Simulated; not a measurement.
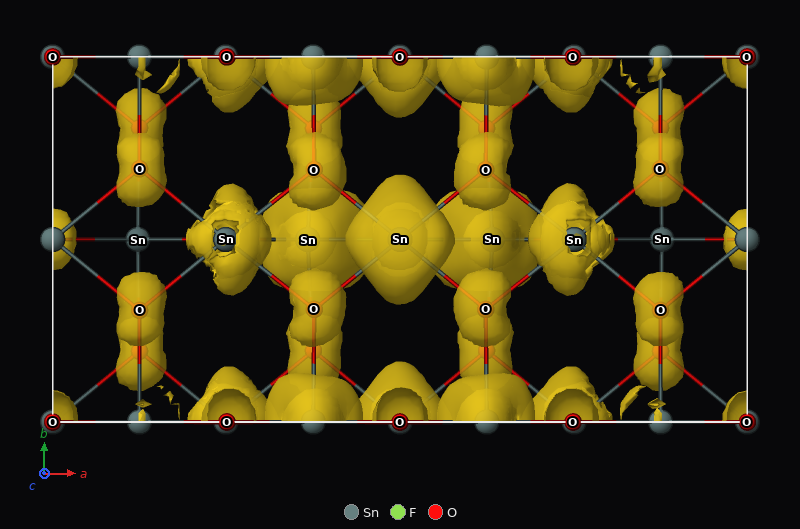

*F on an oxygen site in SnO2 (48-site supercell, relaxed). Density of the Kohn–Sham states between −0.25 and +0.25 eV from the Fermi level, scaled to one electron: yellow surface at 0.004 1/Å³, in the supercell (defect at the centre) seen along the c axis.*

Host space group Imma; k mesh 1×2×2, Gaussian smearing of 0.05 eV; spin-polarised. The host cell comes from a database of computed structures, not from a measurement. Periodic copies of the defect are only 6.8 Å apart, so its states may overlap. The defect started at one place with small seeded moments; other sites and spin states weren't tried.

Level of theory: DFT PBE, scalar-relativistic, plane waves, PAW.

Core electrons are frozen (PAW), so the fields are smoothed inside the atomic spheres.

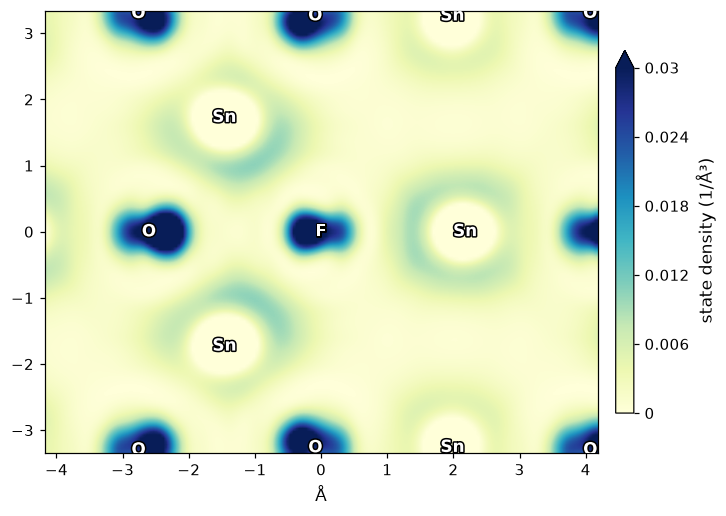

Also shown: a map on a plane through the defect site (centre) and two of its neighbours; periodic copies of the defect may show near the edges.

> Describe this state.

The summed density of these states is spread over much of the cell: about 10 % lies on the four atoms within 2.3 Å of the site, out of 48.
- Shares are sums over atomic cells sized by the Bader volumes.
- Projected on a minimal set of atomic orbitals, a measure other than the cells, its character is Sn 5s (45 %), O 2p (35 %) and O 2s (15 %).
- The window holds 2.0 one-electron states a cell.
- The perfect supercell's gap on this k mesh is 0.6 eV (semilocal functionals narrow gaps, and a coarse mesh can miss the band edges).
- The defect cell has no gap at its Fermi level, and these states belong to a host band.

Run times: 2.5 min (state densities), 12 s (perfect supercell) and 3.5 min (neutral defect), on 4 threads of Intel(R) Xeon(R) Platinum 8259CL CPU @ 2.50GHz (Skylake/Cascade Lake), on a shared host.
